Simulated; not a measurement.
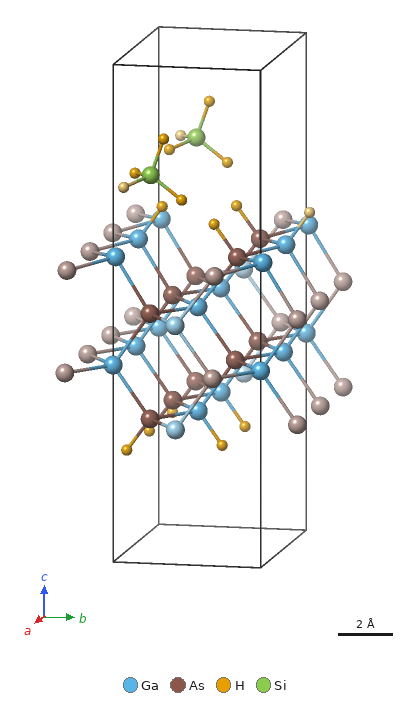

**Figure 1.** The structure as given in the input (ball-and-stick view of the cell of the calculation, with the vacuum cut short, seen slightly off an axis; neighbours outside the cell are drawn fainter).

Ga₈SiAs₈H₁₁: single-point calculation (part 1 of 2)

System: Ga₈SiAs₈H₁₁ (slab, 28 atoms in the cell).
Method: DFT PBE+D3(BJ), scalar-relativistic, plane waves, PAW, spin-polarised.

The structure derives from an entry of the Crystallography Open Database. It belongs to a series of runs on one base structure; here: the whole at its places in the relaxed adsorbed structure. Figures and captions count atoms from 1; the log counts them from 0 in places.

Log
```
Engine: dft, x86_64-unknown-linux-gnu
Pseudopotentials: kind: paw
Pseudopotential: Ga, paw, valence charge 13, recommended cutoff 420 eV (normal), Ga.paw
Pseudopotential: As, paw, valence charge 15, recommended cutoff 420 eV (normal), As.paw
Pseudopotential: H, paw, valence charge 1, recommended cutoff 420 eV (normal), H.paw
Pseudopotential: Si, paw, valence charge 4, recommended cutoff 420 eV (normal), Si.paw
Functional definition: PBE
  parameter kappa = 0.804
  parameter beta = 0.06672455060314922
  exchange = pbe_x(kappa = kappa, mu = beta*pi^2/3)
  correlation = pbe_c(beta = beta)
Crystal: 28 atoms, lattice volume = 1232.823 Å³
Basis set: ecut = 420 eV, 24203 PW (Γ), exchange–correlation on 108×80×384 points (8 copies of the dense FFT grid, shifted against one another)
Bands: 148, of which v1, the nominal top of the filled ones, is band 120 counted from 1 (119 counted from 0)
Symmetry: 1 space group operations
k-points: 4 of 6 (time reversal used)
Non-local potential: Ga, projectors of the file, l = 0: 2, l = 1: 2, l = 2: 3, l = 3: 1
Non-local potential: As, projectors of the file, l = 0: 2, l = 1: 2, l = 2: 3, l = 3: 1
Non-local potential: H, projectors of the file, l = 0: 2, l = 1: 1
Non-local potential: Si, projectors of the file, l = 0: 2, l = 1: 2, l = 2: 2
PAW form: soft (Blöchl's): semilocal exchange-correlation on the pseudo side does not see the compensation charge
PAW one-centre angular grid: Ga, 590 points (default); XC on 64 Gauss nodes
PAW one-centre angular grid: As, 590 points (default); XC on 64 Gauss nodes
PAW one-centre angular grid: H, 110 points (default); XC on 64 Gauss nodes
PAW one-centre angular grid: Si, 110 points (default); XC on 64 Gauss nodes
Initial density: superposition of atomic densities (neutral atoms: chi_scale 0, normalization atom)
Starting moments: Σ|m| = 0.2 μB on 1 of 28 sites
Initial wavefunctions: pseudopotential atomic-orbital guess
Functional: x = pbe(κ = 0.804, μ = 0.2195149727645171), c = pbe(β = 0.06672455060314922)
SCF iter   1: F=—  HF=-69933.544917 eV  |F-HF|=—  |Δ(HF+E_count)|=         —  Δρ=1.70e-2 (↑1.70e-2 ↓1.70e-2)  dr2=1.32e1  dr2_m=8.02e-2  M=0.013 μB ∫|m|=0.021 μB  β_m=0.30  ethr=3.10e-3  p=0.000 e·Å  D=4.14e-7 V/Å  ΔV_dip=-0.00 eV  dr2_dipole=4.20e-2  V_vac-E_F(+/−)=5.51/5.51 eV  ⟨swp⟩=7.2  Hψ=4942  notcnv=0  defer=39
efield: sawtooth ramp at fractional position 0.9973 (placed from the atoms, in the widest stretch of the axis that holds none; the zero of the levels goes with the place), width 0.0400; the density the first Hamiltonian is built on has a dipole p = 0.000 e·Å; the dipole correction subtracts the counter field D = 4.14e-7 V/Å, which shifts the + side's vacuum level by -0.00 eV against the − side's; the planar-averaged density in the ramp window peaks in size at 1.2e-6 e/Å³
preconditioner: auto → Resta (q_TF=auto, 2.076 Å⁻¹)  ε∞=2.0  [insulator: Δε(μ)=0.141 eV  Ē_g=13.666 eV  σ=0.050 eV  W_gap=0.95  n_scr=182 (ndim 8)  ℏωp=13.3 eV  f_vac=0.558  D(μ)=1.19/eV (n_scr^D=2)  ε∞_Penn≈2.0  vacuum switching on, ρ_ref=1.4e-2 e/Å³]
spin=Collinear: Resta preconditioning applied to the charge; magnetization (m = ρ↑ − ρ↓) channel mixes plain (no charge-response kernel on spin).
SCF iter   2: F=—  HF=-69931.207275 eV  |F-HF|=—  |Δ(HF+E_count)|=    2.34e0  Δρ=1.15e-2 (↑1.14e-2 ↓1.15e-2)  dr2=5.75e0  dr2_m=4.00e-2  M=0.024 μB ∫|m|=0.027 μB  β_m=0.30  ethr=3.10e-3  p=0.128 e·Å  D=1.87e-2 V/Å  ΔV_dip=-0.51 eV  dr2_dipole=1.49e-2  V_vac-E_F(+/−)=5.19/5.70 eV  ⟨swp⟩=2.0  Hψ=1432  notcnv=0  defer=162  κ⁻¹=1.0e0(r=1)
SCF iter   3: F=—  HF=-69929.713084 eV  |F-HF|=—  |Δ(HF+E_count)|=    1.49e0  Δρ=3.67e-3 (↑3.55e-3 ↓3.67e-3)  dr2=7.16e-1  dr2_m=1.99e-2  M=0.018 μB ∫|m|=0.021 μB  β_m=0.30  ethr=2.41e-3  p=-0.034 e·Å  D=-4.93e-3 V/Å  ΔV_dip=0.13 eV  dr2_dipole=7.48e-2  V_vac-E_F(+/−)=4.76/4.62 eV  ⟨swp⟩=3.2  Hψ=1378  notcnv=0  defer=162  κ⁻¹=1.8e-1(r=2)
SCF iter   4: F=—  HF=-69929.622639 eV  |F-HF|=—  |Δ(HF+E_count)|=   9.04e-2  Δρ=1.99e-3 (↑1.89e-3 ↓1.99e-3)  dr2=1.54e-1  dr2_m=9.96e-3  M=0.032 μB ∫|m|=0.034 μB  β_m=0.30  ethr=3.00e-4  p=0.091 e·Å  D=1.33e-2 V/Å  ΔV_dip=-0.36 eV  dr2_dipole=3.94e-3  V_vac-E_F(+/−)=4.39/4.75 eV  ⟨swp⟩=2.2  Hψ=1688  notcnv=0  defer=170  κ⁻¹=1.9e-2(r=3)
SCF iter   5: F=—  HF=-69929.619829 eV  |F-HF|=—  |Δ(HF+E_count)|=   2.81e-3  Δρ=9.39e-4 (↑9.39e-4 ↓9.03e-4)  dr2=1.64e-2  dr2_m=4.97e-3  M=0.026 μB ∫|m|=0.027 μB  β_m=0.30  ethr=6.44e-5  p=0.059 e·Å  D=8.68e-3 V/Å  ΔV_dip=-0.23 eV  dr2_dipole=4.32e-4  V_vac-E_F(+/−)=4.20/4.43 eV  ⟨swp⟩=3.0  Hψ=1868  notcnv=0  defer=170  κ⁻¹=1.1e-3(r=4)
SCF iter   6: F=—  HF=-69929.626809 eV  |F-HF|=—  |Δ(HF+E_count)|=   6.98e-3  Δρ=6.00e-4 (↑5.42e-4 ↓6.00e-4)  dr2=3.60e-3  dr2_m=2.48e-3  M=0.026 μB ∫|m|=0.028 μB  β_m=0.59  ethr=6.87e-6  p=0.073 e·Å  D=1.08e-2 V/Å  ΔV_dip=-0.29 eV  dr2_dipole=1.98e-4  V_vac-E_F(+/−)=4.13/4.42 eV  ⟨swp⟩=2.0  Hψ=1650  notcnv=0  defer=170
Mixer restart at iter 6: flushing history
spin-set hold released at iteration 6 (site moments contracting): the magnetisation degrees of freedom join the quasi-Newton model from the next iteration; the mixer history was flushed
SCF iter   7: F=—  HF=-69929.627357 eV  |F-HF|=—  |Δ(HF+E_count)|=   5.48e-4  Δρ=3.06e-4 (↑2.85e-4 ↓3.06e-4)  dr2=1.52e-3  dr2_m=4.35e-4  M=0.023 μB ∫|m|=0.025 μB  β_m=0.46  ethr=1.51e-6  p=0.065 e·Å  D=9.50e-3 V/Å  ΔV_dip=-0.26 eV  dr2_dipole=6.49e-5  V_vac-E_F(+/−)=4.14/4.40 eV  ⟨swp⟩=2.0  Hψ=1179  notcnv=0  defer=170
density mixer auto → msr1: gapped (density of states about μ 0.15 of a free-electron gas's, 182 screened modes)
SCF iter   8: F=—  HF=-69929.628682 eV  |F-HF|=—  |Δ(HF+E_count)|=   1.33e-3  Δρ=1.05e-4 (↑1.04e-4 ↓1.05e-4)  dr2=3.00e-3  dr2_m=2.97e-7  M=0.023 μB ∫|m|=0.026 μB  β_m=0.41  ethr=6.37e-7  p=0.080 e·Å  D=1.18e-2 V/Å  ΔV_dip=-0.32 eV  dr2_dipole=1.13e-3  V_vac-E_F(+/−)=4.13/4.45 eV  ⟨swp⟩=2.0  Hψ=1268  notcnv=0  defer=170
SCF iter   9: F=—  HF=-69929.628504 eV  |F-HF|=—  |Δ(HF+E_count)|=   1.78e-4  Δρ=8.68e-5 (↑8.68e-5 ↓8.43e-5)  dr2=1.50e-4  dr2_m=5.73e-5  M=0.021 μB ∫|m|=0.023 μB  β_m=0.54  ethr=6.37e-7  p=0.066 e·Å  D=9.65e-3 V/Å  ΔV_dip=-0.26 eV  dr2_dipole=2.59e-5  V_vac-E_F(+/−)=4.14/4.40 eV  ⟨swp⟩=2.0  Hψ=1248  notcnv=0  defer=170
SCF iter  10: F=—  HF=-69929.628735 eV  |F-HF|=—  |Δ(HF+E_count)|=   2.31e-4  Δρ=3.43e-5 (↑3.19e-5 ↓3.43e-5)  dr2=5.71e-5  dr2_m=8.30e-6  M=0.021 μB ∫|m|=0.023 μB  β_m=0.53  ethr=6.28e-8  p=0.067 e·Å  D=9.90e-3 V/Å  ΔV_dip=-0.27 eV  dr2_dipole=1.45e-7  V_vac-E_F(+/−)=4.14/4.41 eV  ⟨swp⟩=2.0  Hψ=1416  notcnv=0  defer=170
SCF iter  11: F=—  HF=-69929.628905 eV  |F-HF|=—  |Δ(HF+E_count)|=   1.70e-4  Δρ=6.59e-6 (↑6.13e-6 ↓6.59e-6)  dr2=2.30e-6  dr2_m=4.49e-8  M=0.021 μB ∫|m|=0.023 μB  β_m=0.55  ethr=2.39e-8  p=0.068 e·Å  D=9.92e-3 V/Å  ΔV_dip=-0.27 eV  dr2_dipole=9.66e-9  V_vac-E_F(+/−)=4.14/4.41 eV  ⟨swp⟩=2.0  Hψ=1356  notcnv=0  defer=170
SCF iter  12: F=—  HF=-69929.628907 eV  |F-HF|=—  |Δ(HF+E_count)|=   2.28e-6  Δρ=3.12e-6 (↑2.90e-6 ↓3.12e-6)  dr2=4.61e-7  dr2_m=3.12e-8  M=0.021 μB ∫|m|=0.023 μB  β_m=0.67  ethr=9.64e-10  p=0.068 e·Å  D=9.92e-3 V/Å  ΔV_dip=-0.27 eV  dr2_dipole=1.10e-9  V_vac-E_F(+/−)=4.14/4.41 eV  ⟨swp⟩=2.0  Hψ=1652  notcnv=0  defer=170
iter 13 did not close the SCF: its close was put off for a magnetic moment that had not settled (scf_convergence_deferred on its scf_iter line)
SCF iter  13: F=-69929.628908 eV  HF=-69929.628908 eV  |F-HF|=5.11e-8  |Δ(HF+E_count)|=   9.41e-7  Δρ=1.06e-6 (↑9.84e-7 ↓1.06e-6)  dr2=2.26e-8  dr2_m=8.94e-9  M=0.020 μB ∫|m|=0.023 μB  β_m=0.73  ethr=4.18e-11  p=0.068 e·Å  D=9.93e-3 V/Å  ΔV_dip=-0.27 eV  dr2_dipole=8.75e-10  V_vac-E_F(+/−)=4.14/4.41 eV  ⟨swp⟩=13.5  Hψ=5830  notcnv=0
iter 14 did not close the SCF: its close was put off for a magnetic moment that had not settled (scf_convergence_deferred on its scf_iter line)
SCF iter  14: F=-69929.628909 eV  HF=-69929.628909 eV  |F-HF|=2.40e-8  |Δ(HF+E_count)|=   8.41e-8  Δρ=9.59e-7 (↑9.46e-7 ↓9.59e-7)  dr2=2.14e-9  dr2_m=9.91e-9  M=0.020 μB ∫|m|=0.022 μB  β_m=0.87  ethr=9.47e-12  p=0.068 e·Å  D=9.92e-3 V/Å  ΔV_dip=-0.27 eV  dr2_dipole=2.24e-11  V_vac-E_F(+/−)=4.14/4.41 eV  ⟨swp⟩=2.4  Hψ=3578  notcnv=0
iter 15 did not close the SCF: its close was put off for a magnetic moment that had not settled (scf_convergence_deferred on its scf_iter line)
SCF iter  15: F=-69929.628909 eV  HF=-69929.628909 eV  |F-HF|=2.25e-8  |Δ(HF+E_count)|=   4.79e-8  Δρ=9.75e-7 (↑9.75e-7 ↓9.44e-7)  dr2=2.48e-9  dr2_m=1.01e-8  M=0.020 μB ∫|m|=0.022 μB  β_m=0.87  ethr=1.00e-12  p=0.068 e·Å  D=9.92e-3 V/Å  ΔV_dip=-0.27 eV  dr2_dipole=3.05e-11  V_vac-E_F(+/−)=4.14/4.41 eV  ⟨swp⟩=1.1  Hψ=3432  notcnv=0
iter 16 did not close the SCF: its close was put off for a magnetic moment that had not settled (scf_convergence_deferred on its scf_iter line)
SCF iter  16: F=-69929.628909 eV  HF=-69929.628909 eV  |F-HF|=2.19e-8  |Δ(HF+E_count)|=   1.07e-7  Δρ=9.69e-7 (↑9.69e-7 ↓9.24e-7)  dr2=2.77e-9  dr2_m=9.85e-9  M=0.019 μB ∫|m|=0.021 μB  β_m=0.93  ethr=1.00e-12  p=0.068 e·Å  D=9.92e-3 V/Å  ΔV_dip=-0.27 eV  dr2_dipole=1.01e-10  V_vac-E_F(+/−)=4.14/4.41 eV  ⟨swp⟩=1.2  Hψ=3640  notcnv=0
iter 17 did not close the SCF: its close was put off for a magnetic moment that had not settled (scf_convergence_deferred on its scf_iter line)
SCF iter  17: F=-69929.628909 eV  HF=-69929.628909 eV  |F-HF|=1.83e-8  |Δ(HF+E_count)|=   8.84e-8  Δρ=9.50e-7 (↑9.11e-7 ↓9.50e-7)  dr2=5.42e-9  dr2_m=9.67e-9  M=0.018 μB ∫|m|=0.020 μB  β_m=0.97  ethr=1.00e-12  p=0.068 e·Å  D=9.93e-3 V/Å  ΔV_dip=-0.27 eV  dr2_dipole=1.78e-9  V_vac-E_F(+/−)=4.14/4.41 eV  ⟨swp⟩=1.2  Hψ=3621  notcnv=0
iter 18 did not close the SCF: its close was put off for a magnetic moment that had not settled (scf_convergence_deferred on its scf_iter line)
SCF iter  18: F=-69929.628909 eV  HF=-69929.628909 eV  |F-HF|=1.56e-8  |Δ(HF+E_count)|=   2.06e-7  Δρ=9.25e-7 (↑9.25e-7 ↓9.05e-7)  dr2=6.60e-9  dr2_m=9.27e-9  M=0.017 μB ∫|m|=0.019 μB  β_m=0.98  ethr=1.00e-12  p=0.068 e·Å  D=9.92e-3 V/Å  ΔV_dip=-0.27 eV  dr2_dipole=2.46e-9  V_vac-E_F(+/−)=4.14/4.41 eV  ⟨swp⟩=2.0  Hψ=4333  notcnv=0
iter 19 did not close the SCF: its close was put off for a magnetic moment that had not settled (scf_convergence_deferred on its scf_iter line)
SCF iter  19: F=-69929.628910 eV  HF=-69929.628910 eV  |F-HF|=9.23e-9  |Δ(HF+E_count)|=   5.71e-7  Δρ=8.31e-7 (↑8.31e-7 ↓7.83e-7)  dr2=8.08e-9  dr2_m=6.96e-9  M=0.013 μB ∫|m|=0.014 μB  β_m=0.99  ethr=1.00e-12  p=0.068 e·Å  D=9.93e-3 V/Å  ΔV_dip=-0.27 eV  dr2_dipole=1.92e-10  V_vac-E_F(+/−)=4.14/4.41 eV  ⟨swp⟩=2.6  Hψ=4833  notcnv=0
iter 20 did not close the SCF: its close was put off for a magnetic moment that had not settled (scf_convergence_deferred on its scf_iter line)
SCF iter  20: F=-69929.628910 eV  HF=-69929.628910 eV  |F-HF|=6.76e-8  |Δ(HF+E_count)|=   7.61e-7  Δρ=6.35e-7 (↑4.41e-7 ↓6.35e-7)  dr2=6.54e-8  dr2_m=9.32e-10  M=0.004 μB ∫|m|=0.005 μB  β_m=0.86  ethr=1.00e-12  p=0.068 e·Å  D=9.94e-3 V/Å  ΔV_dip=-0.27 eV  dr2_dipole=1.04e-8  V_vac-E_F(+/−)=4.14/4.41 eV  ⟨swp⟩=3.0  Hψ=5398  notcnv=0  recentre
SCF iter  21: F=—  HF=-69929.628910 eV  |F-HF|=—  |Δ(HF+E_count)|=   2.79e-9  Δρ=9.60e-7 (↑9.60e-7 ↓8.42e-7)  dr2=1.20e-7  dr2_m=1.45e-9  M=-0.005 μB ∫|m|=0.005 μB  β_m=0.93  ethr=1.00e-12  p=0.068 e·Å  D=9.95e-3 V/Å  ΔV_dip=-0.27 eV  dr2_dipole=2.61e-8  V_vac-E_F(+/−)=4.14/4.41 eV  ⟨swp⟩=5.5  Hψ=3509  notcnv=0
SCF iter  22: F=-69929.628910 eV  HF=-69929.628910 eV  |F-HF|=5.02e-7  |Δ(HF+E_count)|=   1.93e-7  Δρ=1.53e-6 (↑1.53e-6 ↓1.47e-6)  dr2=4.30e-7  dr2_m=3.29e-10  M=0.001 μB ∫|m|=0.001 μB  β_m=0.71  ethr=1.00e-12  p=0.068 e·Å  D=9.91e-3 V/Å  ΔV_dip=-0.27 eV  dr2_dipole=1.06e-7  V_vac-E_F(+/−)=4.14/4.41 eV  ⟨swp⟩=4.8  Hψ=3202  notcnv=0  recentre
SCF iter  23: F=-69929.628910 eV  HF=-69929.628910 eV  |F-HF|=4.69e-9  |Δ(HF+E_count)|=   1.16e-7  Δρ=2.81e-7 (↑2.81e-7 ↓2.13e-7)  dr2=4.77e-9  dr2_m=2.13e-10  M=0.002 μB ∫|m|=0.002 μB  ethr=1.00e-12  p=0.068 e·Å  D=9.93e-3 V/Å  ΔV_dip=-0.27 eV  dr2_dipole=4.03e-10  V_vac-E_F(+/−)=4.14/4.41 eV  ⟨swp⟩=2.1  Hψ=4323  notcnv=0
SCF 1 converged in 23 iterations: F = -69929.628910 eV  dr2 = 4.77e-9
  greatest PAW one-centre occupation: 0.999 electrons in one spin orbital (limit 2), on the As atom at site 15 (counted from 0), in its partial waves of l = 2
```

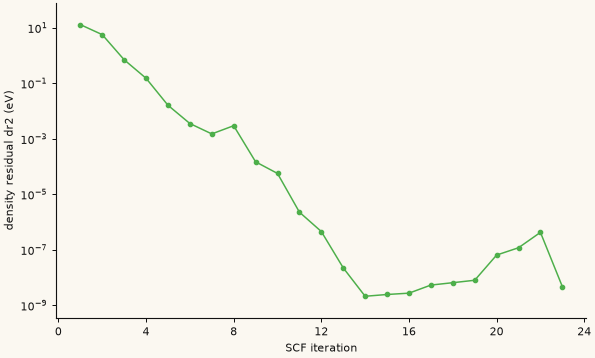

**Figure 2.** Convergence of the self-consistent field: density residual dr2 against the SCF iteration. The residual falls unevenly and jumps up by a factor of two or more 2 times on the way down.

```
at 1 of the mixer's solves, the last at iteration 21, it left a direction of its history that read negative out of its fit and stepped the other way along it
SCF converged after 23 iterations
Magnetization: 0.0019 μB (119.5010 up, 119.4990 down)
Absolute magnetization: 0.0021 μB (∫|ρ↑−ρ↓|, with the PAW one-centre terms)
Spin contamination: 0.0000 ħ² per cell (⟨S²⟩ above its minimum at these occupations)
Per-site moments (μB) at R_I (Å): [(8.009552481927085e-7, 0.649271703243121), (7.962962309829995e-7, 0.6492716619485582), (2.2777247365570327e-7, 0.6257016964458461), (4.847439914473555e-6, 0.6262612015508456), (1.0234612719069972e-5, 1.0103734779950981), (2.2682493358884295e-5, 1.0137882846163973), (6.395852879753129e-6, 1.0065397168830623), (6.436131611362522e-6, 1.0065695917611628), (2.4873584367973502e-5, 1.0065397168830623), (2.4823833038636725e-5, 1.0065695917611628), (5.819496170181947e-5, 1.0130908297470294), (4.41260886403386e-5, 1.0103734779950981), (0.0003536199210413335, 1.0249968773948204), (-1.4184899261701232e-7, 0.6461163803181998), (1.2707011546920753e-5, 0.6278215689296138), (1.2784597485724943e-5, 0.6278251376380163), (2.1240029325605617e-6, 0.649271703243121), (2.1271992644100266e-6, 0.6492716619485582), (1.796565837797952e-6, 0.6257016964458461), (6.946813925983944e-6, 0.6262612015508456), (6.85190303561975e-6, 0.6154487608036335), (-1.4489110875072566e-6, 0.6461163803181998), (-1.9773715170810033e-6, 0.6278215689296138), (-1.982194172982028e-6, 0.6278251376380163), (2.727628936144281e-6, 0.6154487608036335), (2.5864193430809288e-5, 0.6177647305904221), (7.578255642005835e-6, 0.6156062713955036), (7.5511596476155495e-6, 0.6155683476475722)]
Free energy (F): -69929.628910 eV
Harris-Foulkes:  -69929.628910 eV  (|F-HF|=4.69e-9)
Internal energy: -69929.625019 eV  (E = F + TS)
E sigma→0 (E₀):  -69929.626965 eV
Entropy (-TS):   -0.003891 eV (-0.139 meV/atom)
Fermi energy:    -0.147221 eV
Dipole field:    D = 0.009944 V/Å  (p = 0.067748 e·Å, saw-weighted, corrected)
Work function:   Φ+ = 4.1392 eV   Φ− = 4.4083 eV
Levels:          The Fermi level and band energies are counted from a zero that moves with the ramp; work functions are not
--- Per-component energies (eV) ---
  E_band       = -4520.021825
  E_kinetic    = 1936.028731
  E_local      = -265543.775411  (includes V_loc(G=0)·N_el)
  E_nonlocal   = -1924.535363
  E_hartree    = 131858.598314
  E_xc         = -1335.743480
  E_vxc        = -1265.516231  (∫ρ·V_xc dr)
  E_paw        = -31111.116915  (= ΣΔE_a)
  E_vpaw       = -1443.035419  (= ΣTr[D̂ρ^β])
  E_aug_tail   = -0.014031  (compensation charges beyond the density's cutoff)
  E_efield     = 0.000337  (sawtooth field / dipole correction)
  E_vefield    = 3.640480  (∫n·V_field dr)
  E_ewald      = 96195.264832
  E_disp       = -4.332033  (pairwise vdW)
  E_smearing   = -0.003891  (= −TS)
  E_closure    = -0.000000  (closes the sum)
  Σ components = -69929.628910   (vs F -69929.628910, Δ=0.00e0)
--- Forces (eV/Å), atoms counted from 1 ---
  atom   1  Ga    -0.01688812     0.25078544    -0.50391693
  atom   2  Ga     0.01677369     0.25102699    -0.50414306
  atom   3  As    -0.00007517     0.05726975     0.54615944
  atom   4  As    -0.00016332     0.09904678     0.46094029
  atom   5  Ga    -0.00038794    -0.16796930    -0.04749724
  atom   6  Ga     0.00011402    -0.18304748    -0.08432520
  atom   7  As     0.02539406    -0.19890166     0.07212911
  atom   8  As    -0.02632798    -0.19935821     0.07261700
  atom   9  Ga     0.00319982     0.00160258    -0.03983928
  atom  10  Ga    -0.00251508     0.00143808    -0.04119133
  atom  11  As     0.00008152     0.06307099     0.02932691
  atom  12  As    -0.00012516     0.00014949    -0.03444142
  atom  13  Ga     0.00094656    -0.01614908     0.02131392
  atom  14  Ga     0.00003015    -0.02760476    -0.02435836
  atom  15  As     0.14770980     0.04638107     0.04930618
  atom  16  As    -0.14760874     0.04660662     0.04899360
  atom  17  H      0.00025659     0.00133428     0.00133640
  atom  18  H     -0.00026282     0.00132624     0.00129555
  atom  19  H      0.00002747     0.00222418    -0.01022573
  atom  20  H      0.00000367    -0.00936248    -0.00310932
  atom  21  H     -0.00147982     0.00380288    -0.01327460
  atom  22  H      0.00009491    -0.00632298     0.00636648
  atom  23  H     -0.00400258    -0.00215347     0.00161796
  atom  24  H      0.00359066    -0.00209470     0.00142393
  atom  25  Si    -0.00199149    -0.01588312     0.00299759
  atom  26  H      0.00041099     0.00663120     0.00337403
  atom  27  H     -0.00058898    -0.00240616    -0.00615449
  atom  28  H      0.00378334    -0.00142686    -0.00671450
  max |Σ_I F_I| component: 1.63e-5 eV/Å
--- Band table (eV; the first three rows and the last of 8) ---
```

The PBE+D3(BJ) single point behind this (28 atoms in its input) took 2.2 min on 8 threads of AMD EPYC 7R43 (Zen 3), with a peak memory of 5.2 GiB. Launch command: `dft run input.yaml --threads 8 --pin off --max-ram 20480MiB --backend cpu --events-out ev --progress --plain --runs-dir out`. The host was shared with other jobs. The program was a development build.
